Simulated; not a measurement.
Single-point calculation, with input and output: HfIn15Se16 (part 2 of 2)

Continued. System: HfIn15Se16 (defect cell, 32 atoms in the cell). Method: DFT PBE, scalar-relativistic, plane waves, PAW, spin-polarised; cutoff 420 eV, 3×3×1 k-mesh, Gaussian smearing of 0.05 eV, collinear spins. The structure derives from an entry of the Crystallography Open Database.

**Log, continued**
```
  k-point 0 ↑: bands = ["-55.6035", "-40.4279", "-40.4278", "-40.4271", "-40.4259", "-40.4259", "-40.4251", "-40.3769", "-40.3769", "-40.3671", "-40.3670", "-40.3663", "-40.3636", "-40.3636", "-40.3628", "-40.3626", "-40.3619", "-40.3575", "-40.3467", "-40.3464", "-40.3457", "-40.3371", "-40.3371", "-40.3212", "-40.3212", "-40.3149", "-40.2817", "-40.2817", "-40.2531", "-40.2531", "-40.2525", "-40.2525", "-40.2525", "-40.2524", "-40.2523", "-40.2523", "-40.2450", "-40.2450", "-40.2449", "-40.2448",
      "-40.2448", "-40.2446", "-40.2426", "-40.2297", "-40.2297", "-40.2228", "-40.2227", "-40.2227", "-40.2216", "-40.2215", "-40.2215", "-40.2147", "-40.2145", "-40.2144", "-40.2144", "-40.2142", "-40.2142", "-40.2137", "-40.2135", "-40.2130", "-40.2120", "-40.2119", "-40.2114", "-40.2110", "-40.2108", "-40.2108", "-40.2033", "-40.2032", "-40.2031", "-40.2017", "-40.2017", "-40.1911", "-40.1819", "-40.1819", "-40.1812", "-40.1712", "-40.1711", "-40.1704", "-40.1640", "-40.1639",
      "-40.1632", "-24.2956", "-24.2954", "-24.2434", "-7.7890", "-7.7092", "-7.7091", "-7.7074", "-7.6855", "-7.6853", "-7.6749", "-7.6590", "-7.6185", "-7.6184", "-7.6082", "-7.6082", "-7.6058", "-7.5993", "-7.5747", "-7.5745", "-7.5465", "-7.5399", "-7.5398", "-7.5029", "-7.4975", "-7.4972", "-7.4651", "-7.4372", "-7.4370", "-7.4203", "-7.4203", "-7.4186", "-7.4186", "-7.4157", "-7.4157", "-7.4155", "-7.3915", "-7.3586", "-7.3586", "-7.3578",
      "-7.3514", "-7.3511", "-7.3432", "-7.3432", "-7.3282", "-7.3282", "-7.2973", "-7.2839", "-7.2829", "-7.2759", "-7.2758", "-7.2636", "-7.2636", "-7.2597", "-7.2577", "-7.2575", "-7.2284", "-7.2282", "-7.2240", "-7.2219", "-7.2218", "-7.2218", "-7.1858", "-7.1675", "-7.1675", "-7.1673", "-7.1602", "-7.1602", "-7.1322", "-7.0900", "-7.0899", "-7.0598", "-7.0597", "-7.0039", "-7.0038", "-6.9990", "-6.9774", "-6.9774", "-6.9580", "-6.3401",
      "-6.1217", "-6.0132", "-5.8603", "-5.6206", "-5.6204", "-5.5600", "-5.5599", "-5.5554", "-5.5534", "-5.5378", "-5.3260", "-5.3257", "-5.1611", "-5.0440", "-5.0252", "-5.0252", "-5.0173", "-4.9719", "-4.9719", "-4.9065", "-4.9065", "-4.9053", "0.7740", "0.7744", "0.8384", "0.9095", "0.9253", "0.9256", "1.1659", "1.4931", "1.4935", "1.5221", "1.6260", "1.6948", "1.6951", "2.2762", "2.9726", "3.5313", "3.5970", "3.5973",
      "3.8349", "4.1058", "4.1060", "4.2073", "4.4197", "4.4617", "4.4621", "4.5895", "4.5900", "4.6701", "4.8182", "4.8183", "4.8358", "4.9421", "4.9423", "4.9425", "4.9912", "5.0038", "5.0038", "5.1123", "5.1125", "5.1245", "5.1579", "5.1583", "5.3160", "5.3404", "5.3405", "5.5374", "5.7131", "5.7135", "5.8439", "5.8523", "5.8524", "5.9117", "5.9118", "6.0408", "6.0412", "6.9856", "7.4468", "7.8407",
      "7.8417", "8.1744", "8.1750", "8.2177", "8.5607", "8.6577", "8.6581", "8.7748", "8.8978", "8.8981", "9.1176"]
  k-point 1 ↑: bands = ["-55.6035", "-40.4279", "-40.4278", "-40.4271", "-40.4259", "-40.4259", "-40.4251", "-40.3769", "-40.3769", "-40.3671", "-40.3670", "-40.3663", "-40.3636", "-40.3636", "-40.3628", "-40.3627", "-40.3618", "-40.3575", "-40.3467", "-40.3465", "-40.3457", "-40.3371", "-40.3371", "-40.3212", "-40.3212", "-40.3149", "-40.2817", "-40.2817", "-40.2531", "-40.2531", "-40.2525", "-40.2525", "-40.2525", "-40.2524", "-40.2524", "-40.2523", "-40.2450", "-40.2449", "-40.2449", "-40.2448",
      "-40.2448", "-40.2447", "-40.2426", "-40.2297", "-40.2297", "-40.2228", "-40.2227", "-40.2227", "-40.2216", "-40.2216", "-40.2215", "-40.2147", "-40.2145", "-40.2144", "-40.2144", "-40.2142", "-40.2142", "-40.2137", "-40.2135", "-40.2130", "-40.2120", "-40.2119", "-40.2114", "-40.2109", "-40.2109", "-40.2108", "-40.2033", "-40.2032", "-40.2031", "-40.2017", "-40.2017", "-40.1911", "-40.1819", "-40.1819", "-40.1812", "-40.1712", "-40.1711", "-40.1704", "-40.1640", "-40.1639",
      "-40.1632", "-24.2956", "-24.2954", "-24.2434", "-7.7714", "-7.6980", "-7.6971", "-7.6802", "-7.6728", "-7.6642", "-7.6629", "-7.6506", "-7.6208", "-7.6195", "-7.6016", "-7.6007", "-7.5992", "-7.5649", "-7.5627", "-7.5564", "-7.5460", "-7.5409", "-7.5406", "-7.5348", "-7.5121", "-7.4971", "-7.4936", "-7.4567", "-7.4419", "-7.4326", "-7.4312", "-7.4268", "-7.4268", "-7.4249", "-7.4171", "-7.4162", "-7.4153", "-7.4089", "-7.4025", "-7.3518",
      "-7.3466", "-7.3461", "-7.3433", "-7.3390", "-7.3284", "-7.3134", "-7.3106", "-7.2978", "-7.2914", "-7.2884", "-7.2797", "-7.2765", "-7.2744", "-7.2733", "-7.2592", "-7.2495", "-7.2470", "-7.2315", "-7.2258", "-7.2161", "-7.2120", "-7.2104", "-7.1973", "-7.1744", "-7.1740", "-7.1663", "-7.1622", "-7.1576", "-7.1035", "-7.0909", "-7.0719", "-7.0641", "-7.0612", "-7.0217", "-7.0064", "-7.0028", "-6.9780", "-6.9777", "-6.9581", "-6.1160",
      "-5.8762", "-5.7833", "-5.7122", "-5.6398", "-5.6204", "-5.5611", "-5.5601", "-5.5554", "-5.5532", "-5.5340", "-5.4471", "-5.3365", "-5.3282", "-5.2786", "-5.1960", "-5.1482", "-5.0422", "-5.0302", "-5.0060", "-4.9767", "-4.9073", "-4.9064", "0.9093", "0.9477", "1.0140", "1.0681", "1.0774", "1.1864", "1.2325", "1.6965", "1.7019", "1.8336", "1.8963", "1.9971", "2.2498", "2.5150", "3.0790", "3.3139", "3.4216", "3.5862",
      "3.6356", "3.7828", "3.8807", "4.0049", "4.0816", "4.0897", "4.1171", "4.2163", "4.2457", "4.3396", "4.3464", "4.4132", "4.5204", "4.5997", "4.6162", "4.6376", "4.6651", "4.6945", "4.7823", "5.0102", "5.1101", "5.1711", "5.1935", "5.2755", "5.2907", "5.3644", "5.3743", "5.4405", "5.4774", "5.5598", "5.6494", "5.7907", "5.8177", "5.9052", "5.9165", "6.0206", "6.1018", "6.7965", "8.0010", "8.2944",
      "8.2962", "8.5817", "8.7562", "8.7954", "8.9400", "9.0067", "9.1221", "9.1387", "9.1777", "9.2578", "9.2752"]
  k-point 2 ↑: bands = ["-55.6035", "-40.4279", "-40.4279", "-40.4271", "-40.4259", "-40.4259", "-40.4251", "-40.3769", "-40.3769", "-40.3671", "-40.3670", "-40.3663", "-40.3636", "-40.3636", "-40.3629", "-40.3626", "-40.3619", "-40.3575", "-40.3467", "-40.3464", "-40.3457", "-40.3371", "-40.3371", "-40.3212", "-40.3212", "-40.3149", "-40.2817", "-40.2817", "-40.2531", "-40.2531", "-40.2525", "-40.2525", "-40.2525", "-40.2524", "-40.2524", "-40.2523", "-40.2450", "-40.2449", "-40.2449", "-40.2448",
      "-40.2448", "-40.2447", "-40.2426", "-40.2297", "-40.2297", "-40.2228", "-40.2227", "-40.2227", "-40.2216", "-40.2215", "-40.2215", "-40.2147", "-40.2145", "-40.2144", "-40.2144", "-40.2142", "-40.2142", "-40.2136", "-40.2135", "-40.2130", "-40.2120", "-40.2119", "-40.2114", "-40.2110", "-40.2108", "-40.2108", "-40.2033", "-40.2032", "-40.2031", "-40.2017", "-40.2017", "-40.1911", "-40.1819", "-40.1819", "-40.1812", "-40.1712", "-40.1711", "-40.1704", "-40.1640", "-40.1639",
      "-40.1632", "-24.2956", "-24.2954", "-24.2434", "-7.7715", "-7.6980", "-7.6971", "-7.6803", "-7.6726", "-7.6642", "-7.6629", "-7.6506", "-7.6209", "-7.6194", "-7.6016", "-7.6007", "-7.5992", "-7.5648", "-7.5627", "-7.5564", "-7.5460", "-7.5409", "-7.5406", "-7.5347", "-7.5121", "-7.4973", "-7.4936", "-7.4567", "-7.4418", "-7.4325", "-7.4312", "-7.4268", "-7.4268", "-7.4249", "-7.4171", "-7.4162", "-7.4154", "-7.4089", "-7.4025", "-7.3518",
      "-7.3466", "-7.3461", "-7.3433", "-7.3390", "-7.3284", "-7.3134", "-7.3106", "-7.2978", "-7.2914", "-7.2885", "-7.2797", "-7.2765", "-7.2744", "-7.2733", "-7.2593", "-7.2494", "-7.2469", "-7.2315", "-7.2259", "-7.2161", "-7.2119", "-7.2105", "-7.1973", "-7.1744", "-7.1741", "-7.1663", "-7.1622", "-7.1576", "-7.1034", "-7.0909", "-7.0719", "-7.0641", "-7.0612", "-7.0217", "-7.0064", "-7.0028", "-6.9780", "-6.9778", "-6.9581", "-6.1160",
      "-5.8762", "-5.7833", "-5.7123", "-5.6398", "-5.6203", "-5.5611", "-5.5600", "-5.5554", "-5.5532", "-5.5340", "-5.4472", "-5.3365", "-5.3279", "-5.2786", "-5.1960", "-5.1482", "-5.0422", "-5.0303", "-5.0061", "-4.9766", "-4.9075", "-4.9064", "0.9091", "0.9478", "1.0139", "1.0679", "1.0775", "1.1864", "1.2325", "1.6967", "1.7017", "1.8336", "1.8961", "1.9973", "2.2498", "2.5151", "3.0790", "3.3140", "3.4217", "3.5863",
      "3.6354", "3.7829", "3.8804", "4.0049", "4.0817", "4.0898", "4.1172", "4.2164", "4.2457", "4.3396", "4.3465", "4.4130", "4.5204", "4.5995", "4.6163", "4.6374", "4.6653", "4.6942", "4.7824", "5.0102", "5.1100", "5.1711", "5.1936", "5.2752", "5.2908", "5.3642", "5.3742", "5.4405", "5.4774", "5.5599", "5.6494", "5.7908", "5.8179", "5.9053", "5.9164", "6.0206", "6.1015", "6.7965", "8.0014", "8.2945",
      "8.2962", "8.5817", "8.7560", "8.7952", "8.9401", "9.0067", "9.1223", "9.1388", "9.1774", "9.2575", "9.2751"]
  k-point 4 ↓: bands = ["-55.6035", "-40.4279", "-40.4279", "-40.4271", "-40.4259", "-40.4259", "-40.4251", "-40.3769", "-40.3769", "-40.3671", "-40.3670", "-40.3663", "-40.3636", "-40.3636", "-40.3629", "-40.3626", "-40.3619", "-40.3575", "-40.3467", "-40.3464", "-40.3457", "-40.3371", "-40.3371", "-40.3212", "-40.3212", "-40.3149", "-40.2817", "-40.2817", "-40.2531", "-40.2531", "-40.2525", "-40.2525", "-40.2525", "-40.2524", "-40.2524", "-40.2523", "-40.2450", "-40.2449", "-40.2449", "-40.2448",
      "-40.2448", "-40.2447", "-40.2426", "-40.2297", "-40.2297", "-40.2228", "-40.2227", "-40.2227", "-40.2216", "-40.2215", "-40.2215", "-40.2147", "-40.2145", "-40.2144", "-40.2144", "-40.2142", "-40.2142", "-40.2136", "-40.2135", "-40.2130", "-40.2120", "-40.2119", "-40.2114", "-40.2110", "-40.2109", "-40.2108", "-40.2033", "-40.2032", "-40.2031", "-40.2017", "-40.2017", "-40.1911", "-40.1819", "-40.1819", "-40.1812", "-40.1712", "-40.1711", "-40.1704", "-40.1640", "-40.1639",
      "-40.1632", "-24.2956", "-24.2955", "-24.2435", "-7.7715", "-7.6980", "-7.6971", "-7.6803", "-7.6726", "-7.6642", "-7.6629", "-7.6506", "-7.6209", "-7.6195", "-7.6016", "-7.6007", "-7.5992", "-7.5647", "-7.5627", "-7.5564", "-7.5460", "-7.5409", "-7.5406", "-7.5346", "-7.5120", "-7.4975", "-7.4936", "-7.4567", "-7.4418", "-7.4324", "-7.4312", "-7.4268", "-7.4267", "-7.4249", "-7.4171", "-7.4162", "-7.4155", "-7.4086", "-7.4026", "-7.3518",
      "-7.3466", "-7.3461", "-7.3435", "-7.3390", "-7.3284", "-7.3134", "-7.3106", "-7.2978", "-7.2914", "-7.2884", "-7.2797", "-7.2765", "-7.2745", "-7.2733", "-7.2595", "-7.2492", "-7.2467", "-7.2316", "-7.2261", "-7.2161", "-7.2119", "-7.2105", "-7.1973", "-7.1744", "-7.1740", "-7.1663", "-7.1622", "-7.1577", "-7.1032", "-7.0910", "-7.0719", "-7.0642", "-7.0612", "-7.0217", "-7.0064", "-7.0028", "-6.9780", "-6.9778", "-6.9581", "-6.1160",
      "-5.8762", "-5.7833", "-5.7123", "-5.6398", "-5.6204", "-5.5612", "-5.5600", "-5.5554", "-5.5532", "-5.5340", "-5.4470", "-5.3365", "-5.3280", "-5.2786", "-5.1961", "-5.1482", "-5.0421", "-5.0302", "-5.0061", "-4.9766", "-4.9075", "-4.9064", "0.9089", "0.9479", "1.0139", "1.0679", "1.0777", "1.1864", "1.2325", "1.6969", "1.7015", "1.8336", "1.8960", "1.9974", "2.2498", "2.5151", "3.0790", "3.3140", "3.4219", "3.5864",
      "3.6354", "3.7829", "3.8803", "4.0048", "4.0818", "4.0898", "4.1173", "4.2163", "4.2458", "4.3397", "4.3464", "4.4131", "4.5204", "4.5996", "4.6161", "4.6375", "4.6652", "4.6943", "4.7823", "5.0102", "5.1100", "5.1712", "5.1936", "5.2752", "5.2908", "5.3642", "5.3739", "5.4404", "5.4774", "5.5599", "5.6495", "5.7909", "5.8179", "5.9055", "5.9162", "6.0207", "6.1014", "6.7965", "8.0013", "8.2936",
      "8.2959", "8.5815", "8.7566", "8.7955", "8.9400", "9.0069", "9.1222", "9.1384", "9.1778", "9.2575", "9.2754"]
--- Löwdin populations: 32 sites ---
  site symbol       q [e]    m [muB]
     0     Hf     25.2867    -0.0001
     1     In     12.8205    -0.0000
     2     In     12.8205    -0.0000
     3     In     12.8206    -0.0000
     4     In     12.7668    -0.0000
     5     In     12.7668    -0.0000
     6     In     12.7668    -0.0000
     7     In     12.7628    -0.0000
     8     In     12.9607    -0.0000
     9     In     12.7594    -0.0000
    10     In     12.7595    -0.0000
    11     In     12.7595    -0.0000
    12     In     12.7706    -0.0000
    13     In     12.7706    -0.0000
    14     In     12.7706    -0.0000
    15     In     12.7674    -0.0000
    16     Se     16.1760     0.0000
    17     Se     16.1824    -0.0000
    18     Se     16.1824    -0.0000
    19     Se     16.1824    -0.0000
    20     Se     16.1910     0.0000
    21     Se     16.1911     0.0000
    22     Se     16.1910     0.0000
    23     Se     16.1733    -0.0000
    24     Se     16.2119     0.0000
    25     Se     16.1942    -0.0000
    26     Se     16.1942    -0.0000
    27     Se     16.1942    -0.0000
    28     Se     16.1805    -0.0000
    29     Se     16.1806    -0.0000
    30     Se     16.1805    -0.0000
    31     Se     16.1755    -0.0000
  spilling = 0.001863 (of n_electrons = 477.000000)
--- Band densities, each state counted as filled ---
  window                                       electrons  max residual (eV)  cut levels
  e_range: [-0.25, 0.25]             1.111111 + 1.111111             1.2e-6           0
  e_range: [-1.2, 0]                 1.333333 + 1.333333             3.7e-6           0
  e_range: [0, 1.2]                  7.222222 + 7.222222             3.5e-6           0
```

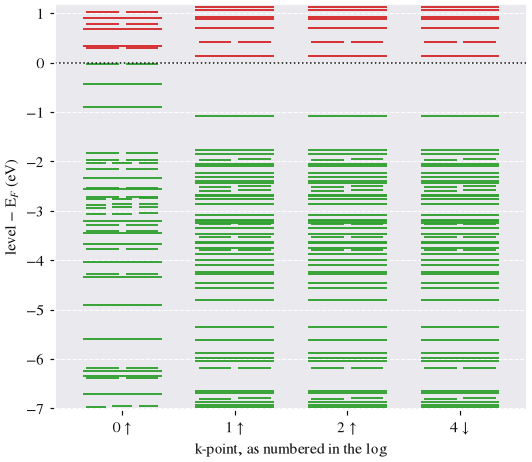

Fig. 1: Kohn–Sham levels near the Fermi level (dotted) at the few k-points that the log prints; levels within 0.02 eV of each other stand side by side. The system is metallic on the full mesh.

**Key numbers**

| quantity | value |
| --- | --- |
| outcome | converged |
| electrons treated | 477 |
| free energy | −187210.4086 eV |
| Fermi energy | 7.877 eV |
| gap on the k-point mesh | none (metallic) |
| net moment of the cell | 0.00 μB |
| integrated absolute moment | 0.00 μB |
| largest force (length of the vector) | 0.040 eV/Å |
| wall time | 6.5 min (CPU time 26 min) |
| peak memory | 6 GiB |

**Remarks**

Warnings of the run: no lower state was ruled out. Spin–orbit coupling is left out, which matters for Hf.

Hardware: 4 threads of Intel Xeon 6975P-C (Granite Rapids). The host was shared with other jobs. The program was a development build.
